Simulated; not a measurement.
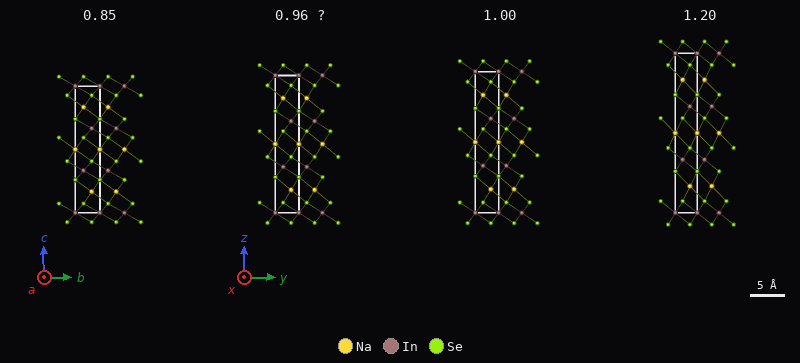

A scan of solid NaInSe2 (R-3m): the ratio of the cell's length along z to its lengths across, counted as 1 for the reference, is changed at fixed volume (a c/a path), with the atoms kept at their fractional coordinates. x, y and z are the Cartesian axes of the input. The picture is a ball-and-stick view of the conventional cell (3 times the calculation's cell), repeated 2 × 2 × 1 with one cell outlined, seen along the a axis. Lengths and directions refer to the drawn axes.

Level of theory: DFT PBE, scalar-relativistic, plane waves, PAW. Set-up: plane-wave cutoff 420 eV; k-point mesh 9 × 9 × 9; occupations gaussian; smearing width 0.05 eV; no spin polarisation. Energies (free energies at the smearing named) are counted from the cell as listed in its source, which wasn't relaxed.

```tsv
axial ratio over its reference value	E − E(ref) (meV/atom)
0.85	54.9
0.92	15.4
0.96	?
1.00	0.0
1.10	29.3
1.20	112.1
```

**One row is withheld. What is its energy?**

A straight line between the two neighbours gives 7.7 meV/atom. A cubic through the four nearest rows (0.85, 0.92, 1.00, 1.10) gives, with Lagrange weights, (−0.0853)(54.9) + (0.6111)(15.4) + (0.5133)(0.0) + (−0.0391)(29.3) = 3.6 meV/atom. The calculation gives 3.5 meV/atom, so the cubic is 0.1 meV/atom too high and the straight line 4.2 meV/atom too high, as the curve bends upwards here.

The whole profile:

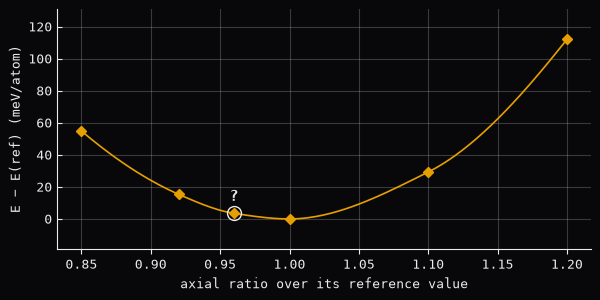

Time and hardware: 5 of the runs behind this (PBE single point; inputs of 4 atoms) took 13 to 15 s of wall time each (median 14 s), on one thread (processor not recorded). The program was a development build.
